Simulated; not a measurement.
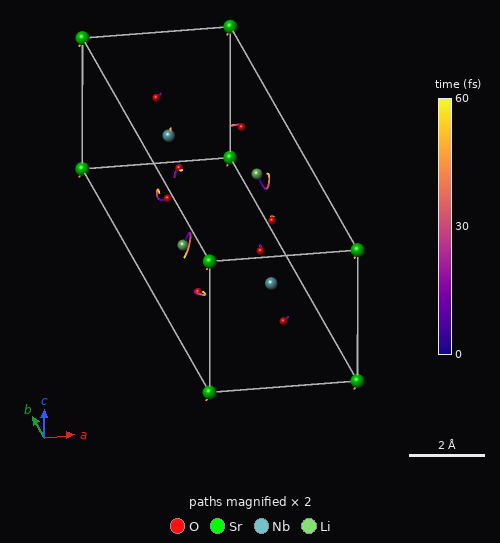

A Born-Oppenheimer molecular dynamics run of a 12-atom cell of SrLi2Nb2O7 (set up in Fmmm), 60 fs long. Lines trace each atom's path, coloured by time; spheres stand at the starting positions. The excursions are magnified 2 times. Seen from a free direction in the simulation cell.

Theory: DFT, PAW plane waves, PBE. Run with plane-wave cutoff 420 eV; k-point mesh 4 × 2 × 4; Gaussian smearing 0.1 eV; constant energy (NVE); velocities drawn for 300 K; time step 3 fs.

The input:
```yaml
crystal:
  lattice:
    - [-2.828863, 2.832605, 0.0]
    - [2.828863, 0.0, 9.108251]
    - [2.828863, 2.832605, 0.0]
  atoms:
    - { symbol: O, position: [0.2855, 0.571, 0.7145] }
    - { symbol: O, position: [0.7145, 0.429, 0.2855] }
    - { symbol: Sr, position: [0.0, 0.0, 0.0] }
    - { symbol: O, position: [0.5, 0.0, 0.5] }
    - { symbol: Nb, position: [0.38456, 0.76912, 0.61544] }
    - { symbol: Nb, position: [0.61544, 0.23088, 0.38456] }
    - { symbol: Li, position: [0.25, 0.5, 0.25] }
    - { symbol: Li, position: [0.75, 0.5, 0.75] }
    - { symbol: O, position: [0.1073, 0.2146, 0.3927] }
    - { symbol: O, position: [0.3927, 0.7854, 0.1073] }
    - { symbol: O, position: [0.8927, 0.7854, 0.6073] }
    - { symbol: O, position: [0.6073, 0.2146, 0.8927] }
kpoints:
  mp_grid: { grid: [4, 2, 4] }
magnetization:
  spin_polarized: false
scf:
  occupations: { method: gaussian, width: 0.1 }
hamiltonian:
  pseudopotentials: { kind: paw }
  xc: pbe
basis:
  ecutwfc: 420
md:
  timestep: 3.0
  n_steps: 20
  ensemble: nve
  temperature: 300.0
  initial_velocities: maxwell_boltzmann
  seed: 431008
```

Run as
```bash
dft run input.yaml --threads 2 --pin off --max-ram 2560MiB --backend cpu --events-out ev --progress --plain --runs-dir out
```

How do the atoms move?

Root-mean-square distances from the starting positions over the second half, with the common drift of all atoms taken out: Li 0.22 Å, O 0.11 Å, Sr 0.10 Å, Nb 0.07 Å. The run lasts only 60 fs, too short to tell vibration from diffusion. The total energy stays between −0.66 and 0.2 meV per atom of its start. A straight-line fit has a slope that amounts to −0.019 meV per atom over 60 fs (under 0.1 % of the mean kinetic energy), and the ripple about it is 3.3 % of the kinetic energy's fluctuation. With a drift under 2 % and a ripple under 7 %, the integration is accurate.

The run took 2 min on 2 threads of Arm Neoverse V2, on a shared host, peak memory 0.51 GiB.
